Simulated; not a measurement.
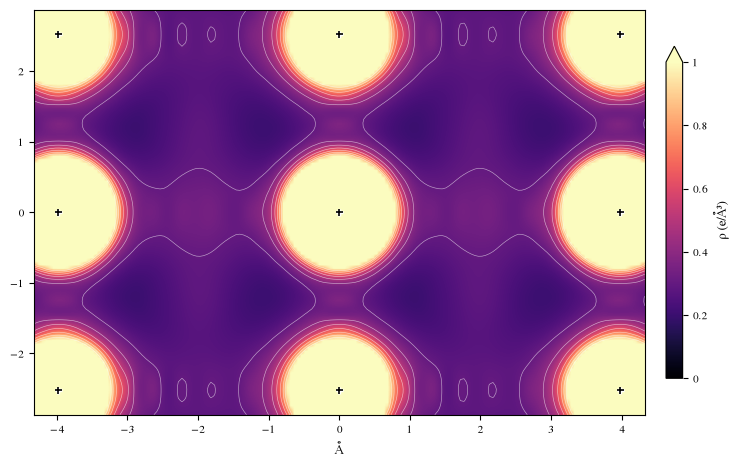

The valence electron density on a plane through atoms (crosses mark nuclei in the plane).

Method: DFT r2SCAN, scalar-relativistic, plane waves, PAW.

Candidates:
A. MgNi₃C, a = 3.82 Å, b = 3.82 Å, c = 3.82 Å, α = 90.00°, β = 90.00°, γ = 90.00°. Space group Pm-3m; changed on purpose from its base cell (volume × 1.03); computed pressure about −5 GPa in this cell; spin-polarised.
B. TiAl, a = 3.27 Å, b = 3.27 Å, c = 3.17 Å, α = 90.00°, β = 90.00°, γ = 90.00°. Space group P4/mmm; a structure from a database of computed crystals, not necessarily the ambient phase; changed on purpose from its base cell (strain +0.030 along x and y, +0.000 along z, atoms carried along); computed pressure about −6 GPa in this cell; computed without spin polarisation.
C. Ni₂Ge, a = 3.98 Å, b = 3.98 Å, c = 5.04 Å, α = 90.00°, β = 90.00°, γ = 120.00°. Space group P6₃/mmc; a structure from a database of computed crystals, not necessarily the ambient phase; computed without spin polarisation.

**Which system is this?**

Candidate C: Ni₂Ge on the (100) plane of the conventional cell, which holds Ni and Ge. Ni–Ge (2.52 Å): the density is about 0.37 e/Å³ at the midpoint, with its minimum of 0.32 e/Å³ about 1.4 Å from Ni.

Wall-clock times: r2SCAN single point (2 runs, 2 to 5 atoms), 38 to 88 s each on 2 threads of Intel Xeon at 2.5 GHz (Skylake/Cascade Lake); r2SCAN cell relaxation (6 atoms), 3.4 min on one thread of Intel Xeon Platinum 8259CL (Skylake/Cascade Lake). The times give a sense of scale, and aren't a controlled comparison. The hosts were shared, so the times are rough. The program was a development build.
